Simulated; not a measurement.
# Calculations on KScO2

### A change

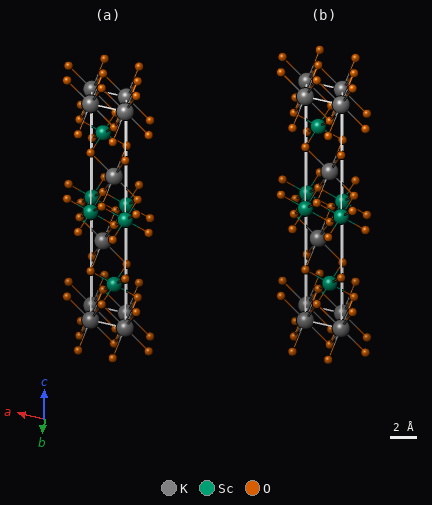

Left: a symmetric starting cell of KScO2. Right: the same structure after one change, at the same scale. Style: ball-and-stick. Shown: the conventional cell (3 times the calculation's cell), from a free direction. Lengths and directions refer to the drawn axes.

The calculation used DFT LDA, scalar-relativistic, plane waves, PAW. Set-up: plane-wave cutoff 420 eV; k-point mesh 9 × 9 × 9; occupations gaussian; smearing width 0.02 eV; no spin polarisation.

Question: What distinguishes the right structure from the left one?

Answer: All lengths are scaled by +3.5 % (volume +10.8 %), the atoms keeping their fractional coordinates. No relaxation follows. The starting cell wasn't computed here and needn't be at equilibrium, so pressure and forces aren't due to the change alone.

Question: What does the change do?

Answer: The pressure is −15.5 GPa (not all of it need come from the change, since the unchanged cell can be under pressure at this level too). The principal stresses (compression positive) are −15.0 GPa along c and −15.8 GPa across it. The largest forces, 0.83 eV/Å, act on 2 O atoms of the calculation's cell. Among the bonded contacts that change: K–O 2.705 → 2.799 Å, O–Sc 2.156 → 2.231 Å. The space group stays R-3m (No. 166).

### A change

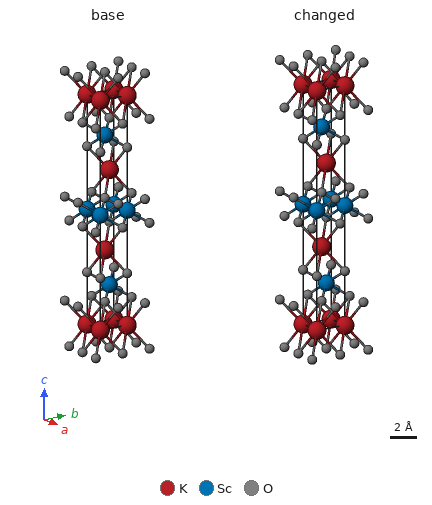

Left: a symmetric starting cell of KScO2. Right: the same structure after one change, at the same scale. The picture is a ball-and-stick view of the conventional cell (3 times the calculation's cell), seen slightly off an axis. Lengths and directions refer to the drawn axes.

Method: DFT PBE, scalar-relativistic, plane waves, PAW. Set-up: plane-wave cutoff 420 eV; k-point mesh 9 × 9 × 9; occupations gaussian; smearing width 0.02 eV; no spin polarisation.

> What distinguishes the right structure from the left one?

All lengths are scaled by +4.3 % (volume +13.4 %), the atoms keeping their fractional coordinates. No relaxation follows. The starting cell wasn't computed here and needn't be at equilibrium, so pressure and forces aren't due to the change alone.

> What does the change do?

Among the bonded contacts that change: K–O 2.705 → 2.821 Å, O–Sc 2.156 → 2.248 Å. The space group stays R-3m (No. 166). The pressure is −9.7 GPa (not all of it need come from the change, since the unchanged cell can be under pressure at this level too). The principal stresses (compression positive) are −9.2 GPa along c and −10.0 GPa across it. The largest forces, 0.66 eV/Å, act on 2 O atoms of the calculation's cell.

### Distortion

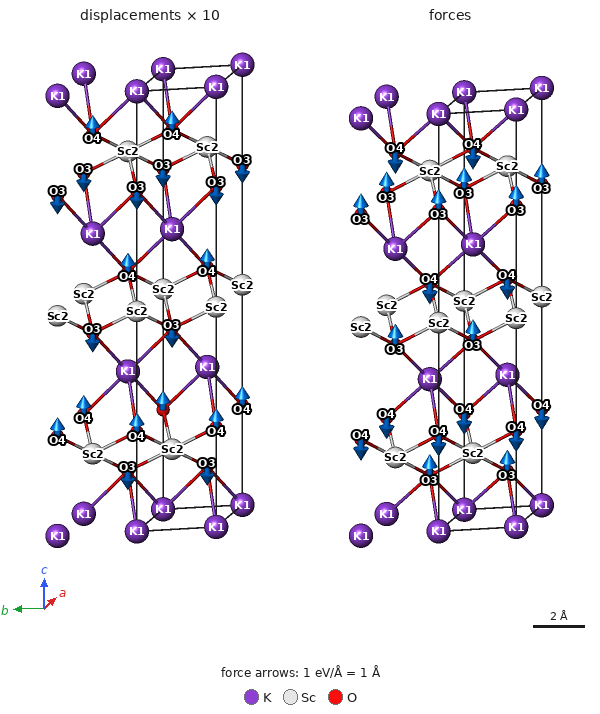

Left: a symmetric starting cell of KScO$_{2}$, with blue arrows for the displacements applied to it (without the part that the change of the cell carries along). Right: the displaced structure with the computed forces. Besides, the cell is strained by −5.2 % along c and −2.2 % across it (volume −9.2 %). Style: ball-and-stick. Shown: the conventional cell (3 times the calculation's cell), repeated 1 × 2 × 1 with one cell outlined, from a free direction. Lengths and directions refer to the drawn axes.

The calculation used DFT PBEsol, scalar-relativistic, plane waves, PAW. Settings: plane-wave cutoff 420 eV; k-point mesh 9 × 9 × 9; occupations gaussian; smearing width 0.02 eV; no spin polarisation.

Question: Where do the forces point?

Answer: The O atoms are displaced by 0.08 Å relative to the cell: O3 0.08 Å along −c. No relaxation follows. The starting cell wasn't computed here and needn't be at equilibrium, so pressure and forces aren't due to the change alone. Near-neighbour distances before and after: K–O 2.705 → 2.547 Å, O–Sc 2.156 → 2.134 Å. The space group stays R-3m (No. 166). The pressure is 7.4 GPa (not all of it need come from the change, since the unchanged cell can be under pressure at this level too). The principal stresses (compression positive) are 10.1 GPa along c and 6.1 GPa across it. The largest forces, 0.9 eV/Å, act on O3 and O4; on O4 it points along −c. The forces point straight back along the displacements (cosine −1.00).

Wall time of the runs with 4 atoms in the input: PBE single point, 15 s; PBEsol single point, 16 s; LDA single point, 19 s. They ran on one thread (processor not recorded). Launch command: `dft run input.yaml --threads 1 --pin off --max-ram 1331MiB --backend cpu --events-out ev --progress --plain --runs-dir out`. This isn't a like-for-like benchmark. The program was a development build.
